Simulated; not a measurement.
## Energy of SnO along a strain of the cell

System: SnO (4 atoms in the cell).
Method: DFT r2SCAN, scalar-relativistic, plane waves, PAW, no spin polarisation.

The 8 runs differ only in the geometry, by a strain of the cell at fixed fractional positions. Against run 5, the strain is εxx = η. The structure derives from a Materials Project entry.

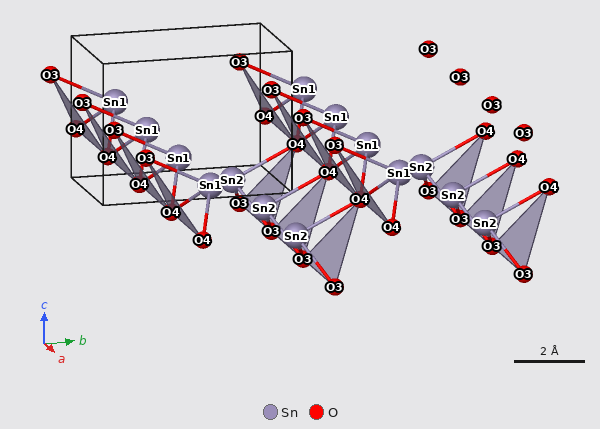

Figure 1. The structure of run 5 (polyhedral view of the cell of the calculation, repeated 3 × 2 × 1, seen slightly off an axis; polyhedra are completed across the faces of the cell; atoms are numbered from 1 in the order of the input).

## Input of run 5
```yaml
crystal:
  lattice:
    - [3.438880125, 0.0, 0.0]
    - [0.0, 5.674104, 0.0]
    - [0.0, 0.0, 4.22197]
  atoms:
    - { symbol: Sn, position: [0.0, 0.231909, 0.513144] }
    - { symbol: Sn, position: [0.5, 0.768091, 0.013144] }
    - { symbol: O, position: [0.0, 0.89125, 0.736857] }
    - { symbol: O, position: [0.5, 0.10875, 0.236857] }
basis:
  ecutwfc: 500
kpoints:
  mp_grid: { grid: [8, 6, 6] }
hamiltonian:
  xc: r2scan
scf:
  occupations: { method: gaussian, width: 0.05 }
output:
  forces: true
  stress: true
  eigenvalues: true
```

Command:
```bash
dft run input.yaml --threads 1 --pin off --max-ram 2560MiB --backend cpu --events-out ev --progress --plain --runs-dir out
```

Run 3 differs from it as follows:
```diff
-    - [3.438880125, 0.0, 0.0]
+    - [3.18725475, 0.0, 0.0]
```

## Results, with one run withheld

```csv
run,strain parameter η (%),"free energy per atom, from the lowest run given (meV)",pressure (GPa),gap on the mesh (eV)
1,−12.1951,80.92,9.36,1.76
2,−9.7561,33.55,5.33,1.74
3,−7.3171,?,?,?
4,−4.8780,0.00,−0.77,1.75
5,0.0000,24.21,−4.95,1.68
6,2.4390,51.29,−6.52,1.67
7,4.8780,85.70,−7.83,1.68
8,7.3171,125.88,−8.91,1.70
```

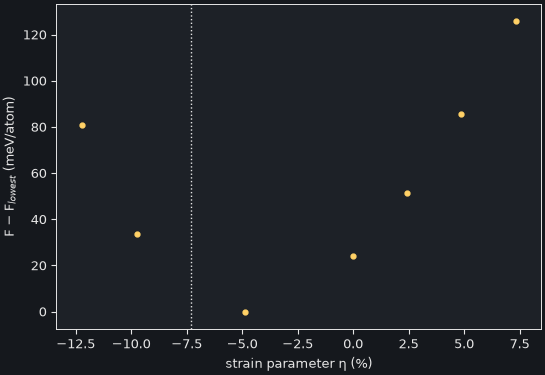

Figure 2. Free energy per atom of the runs given; the dotted line marks run 3.

Estimate the energy of run 3 from the others.

A cubic polynomial in the coordinate, fitted to the 7 runs given, misses them by at most 0.87 meV per atom. With x = η + 1.7422, it reads F = 9.6407 + 6.5192 x + 0.96126 x² − 0.029711 x³ (meV per atom). At run 3 it gives 8.32 meV per atom, and the run itself gives 7.95. The fit has its minimum at η = −4.7216 %. The gap on the mesh lies between 1.67 eV (run 6) and 1.76 eV (run 1); run 3 has 1.74 eV. These are gaps of this functional on this mesh, which can miss the band edges; they aren't the measured gap.

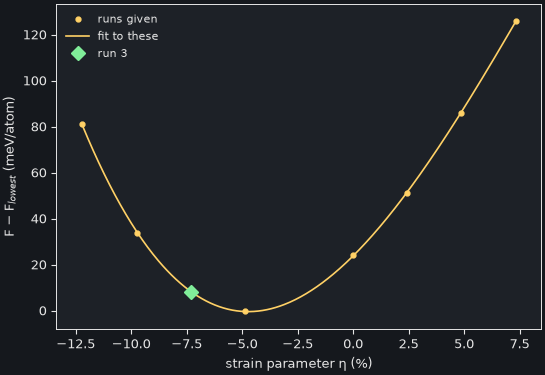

Figure 3. The fit and the withheld run.

## Output, shortened to warnings, some set-up lines, iterations and results (run 3)
```
Basis set: ecut = 500 eV, 1949 PW (Γ), exchange–correlation on 96×180×128 points (64 copies of the dense FFT grid, shifted against one another)
Symmetry: 4 space group operations
k-points: 80 of 288 (time reversal used)
Initial density: superposition of atomic densities (neutral atoms: chi_scale 0, normalization atom), corrected by the library's trained network
[...]
SCF iter   1: F=—  HF=-13214.267833 eV  |F-HF|=—  |Δ(HF+E_count)|=         —  Δρ=7.21e-3  dr2=3.45e-2  dr2_τ=1.17e-1  ethr=1.77e-3  ⟨swp⟩=6.2  Hψ=9066  notcnv=0
SCF iter   2: F=—  HF=-13214.331972 eV  |F-HF|=—  |Δ(HF+E_count)|=   6.41e-2  Δρ=4.01e-3  dr2=4.91e-3  dr2_τ=8.49e-4  ethr=8.62e-5  ⟨swp⟩=3.0  Hψ=4479  notcnv=0
SCF iter   3: F=—  HF=-13214.333186 eV  |F-HF|=—  |Δ(HF+E_count)|=   1.21e-3  Δρ=1.50e-3  dr2=1.82e-3  dr2_τ=1.77e-4  ethr=1.23e-5  ⟨swp⟩=2.1  Hψ=2614  notcnv=0
SCF iter   4: F=—  HF=-13214.333147 eV  |F-HF|=—  |Δ(HF+E_count)|=   3.87e-5  Δρ=9.46e-4  dr2=7.00e-4  dr2_τ=5.90e-5  ethr=4.55e-6  ⟨swp⟩=2.0  Hψ=2702  notcnv=0
SCF iter   5: F=—  HF=-13214.333008 eV  |F-HF|=—  |Δ(HF+E_count)|=   1.39e-4  Δρ=2.54e-4  dr2=4.30e-5  dr2_τ=1.71e-6  ethr=1.75e-6  ⟨swp⟩=2.2  Hψ=2360  notcnv=0
SCF iter   6: F=—  HF=-13214.333002 eV  |F-HF|=—  |Δ(HF+E_count)|=   5.81e-6  Δρ=4.00e-5  dr2=5.43e-7  dr2_τ=6.14e-8  ethr=1.08e-7  ⟨swp⟩=2.0  Hψ=2503  notcnv=0
SCF iter   7: F=-13214.333003 eV  HF=-13214.333003 eV  |F-HF|=1.53e-8  |Δ(HF+E_count)|=   8.17e-7  Δρ=7.17e-6  dr2=1.94e-8  dr2_τ=2.54e-9  ethr=2.50e-10  ⟨swp⟩=7.4  Hψ=9393  …
SCF 1 converged in 7 iterations: F = -13214.333003 eV  dr2 = 1.94e-8
SCF converged after 7 iterations
Free energy (F): -13214.333003 eV
Harris-Foulkes:  -13214.333003 eV  (|F-HF|=1.53e-8)
Internal energy: -13214.333003 eV  (E = F + TS)
E sigma→0 (E₀):  -13214.333003 eV
Fermi energy:    8.541489 eV
--- Per-component energies (eV) ---
  E_band       = -262.621307
  E_kinetic    = 725.911812
  E_local      = -2988.303159  (includes V_loc(G=0)·N_el)
  E_nonlocal   = 30.223730
  E_hartree    = 1582.458438
  E_xc         = -896.268615
  E_vxc        = -419.956402  (∫ρ·V_xc dr)
  E_paw        = -8639.112918  (= ΣΔE_a)
  E_vpaw       = -802.141458  (= ΣTr[D̂ρ^β])
  E_aug_tail   = 0.001969  (compensation charges beyond the density's cutoff)
  E_vtau       = 26.728404  (kinetic-family band-sum trace: ∫τ·v_τ [+ j·A + Jᵃ·Aᵃ] dr)
  E_ewald      = -3030.651018
  E_core_change = 1.406758  (= ΣΔE_core)
  E_smearing   = -0.000000  (= −TS)
  E_closure    = -0.000000  (closes the sum)
  Σ components = -13214.333003   (vs F -13214.333003, Δ=0.00e0)
--- Forces (eV/Å), atoms counted from 1 ---
  atom   1  Sn     0.00000000    -0.05342135     0.20174868
  atom   2  Sn     0.00000000     0.05342135     0.20174868
  atom   3  O     -0.00000000     0.33086221    -0.20180463
  atom   4  O     -0.00000000    -0.33086221    -0.20180463
  max |Σ_I F_I| component: 1.12e-4 eV/Å
--- Stress (GPa, compression-positive) ---
        5.154638       0.000000       0.000000
        0.000000      -0.125372       0.000000
        0.000000       0.000000       0.946713
  P = ⅓ Tr σ = 1.9920 GPa (19.920 kbar)
```

Cost: 8 timed runs behind this (r2SCAN single point; inputs of 4 atoms) took 46 to 57 s of wall time each (median 52 s), on one thread of Intel Xeon at 2.5 GHz (Skylake/Cascade Lake). The hosts were shared, and the program was a development build.
